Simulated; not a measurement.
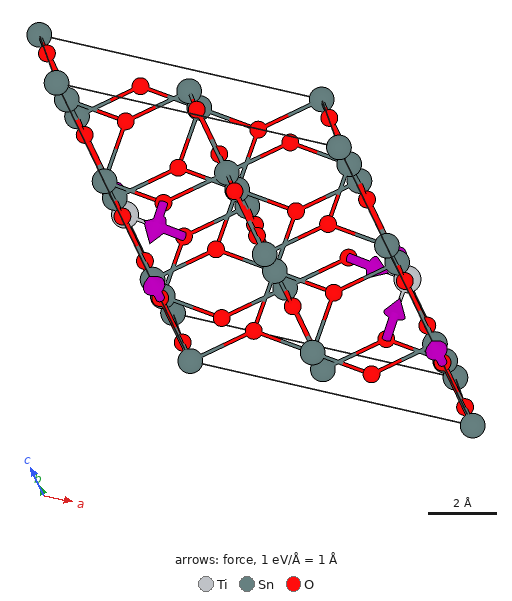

Starting geometry of a defect cell of composition TiSn₁₅O₃₂ with the computed forces as purple arrows. The picture is a ball-and-stick view of the cell of the calculation, seen from a free direction.

Case: Ti on a Sn site (a), charge +0, atoms relaxed at the host's cell.

The calculation used DFT PBE, scalar-relativistic, plane waves, PAW. Settings: plane-wave cutoff 420 eV; k-point mesh 2 × 2 × 2; occupations gaussian; smearing width 0.01 eV; mesh shifted by (0.5, 0.5, 0.5); collinear spin; atoms relaxed in a fixed cell; force threshold 0.025 eV/Å; at most 45 steps.

**What follows when this structure is relaxed?**

It isn't relaxed: the largest force vector, on O atoms, is 1.45 eV/Å. The atoms end up moving mostly along the starting forces (cosine between the two patterns 0.87). The largest moves, 0.095 Å, are those of O atoms. By element the largest moves are O 0.095 Å, Sn 0.027 Å. Ti stays in place. The cell stays as it was. Some distances before and after: O–Ti 2.089 → 1.999 Å, O–Ti 2.093 → 2.028 Å, O–Sn 2.093 → 2.117 Å, O–Sn 2.089 → 2.098 Å. Among the angles between lasting bonds that change: Sn–O–Sn 129.2° → 125.2°, O–Sn–O 78.4° → 74.8°, Ti–O–Sn 129.2° → 132.2°. The energy falls by 0.370 eV per cell of the calculation in 4 geometry steps. Largest force component: 1.1 eV/Å at the start, 0.0079 eV/Å at the end. The program noted that the starting moments weren't kept. The run took 110 s on 4 threads of Intel(R) Xeon(R) 6975P-C (Granite Rapids), with other jobs on the host, peak memory 3 GiB.
